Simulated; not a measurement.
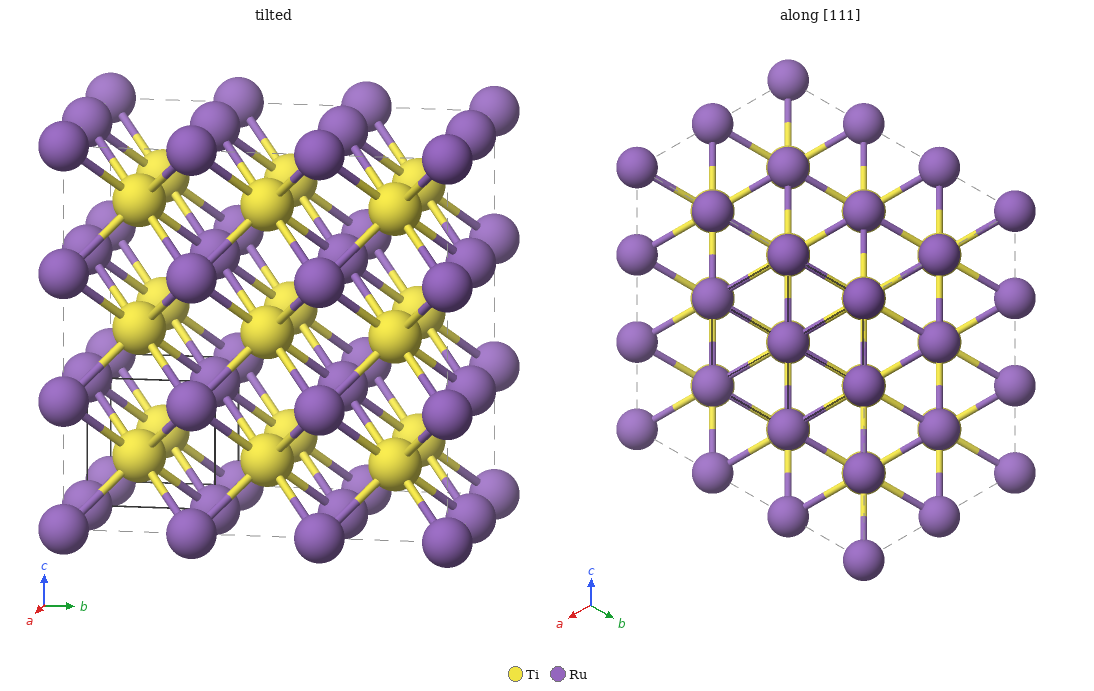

The image is a ball-and-stick drawing of a crystal, viewed slightly off an axis and along [111]. A block of 2×3×3 cells is shown, with one conventional unit cell in solid outline.

What structure is drawn here?

- Chemical formula TiRu.
- Its lattice is primitive cubic, its space group Pm-3m (No. 221).
- In terms of structure types, this is caesium chloride (CsCl, B2) type.
- It has 2 atoms to the cell (1 Ti, 1 Ru).
- Ti bonds to eight Ru in a cubic arrangement. Each Ru atom is coordinated by eight Ti in a cubic arrangement. Not all metal-metal contacts are counted.
- The bonds build a three-dimensional framework.

The initial geometry was a structure as deposited in the Crystallography Open Database, with elements exchanged, so it need not be a known form of the compound. Atoms and cell were optimised with DFT PBE, scalar-relativistic, plane waves, PAW.

Run time: the PBE cell relaxation behind this (2 atoms in its input) took 21 s (wall time) on one thread (processor not recorded). The program was a development build.
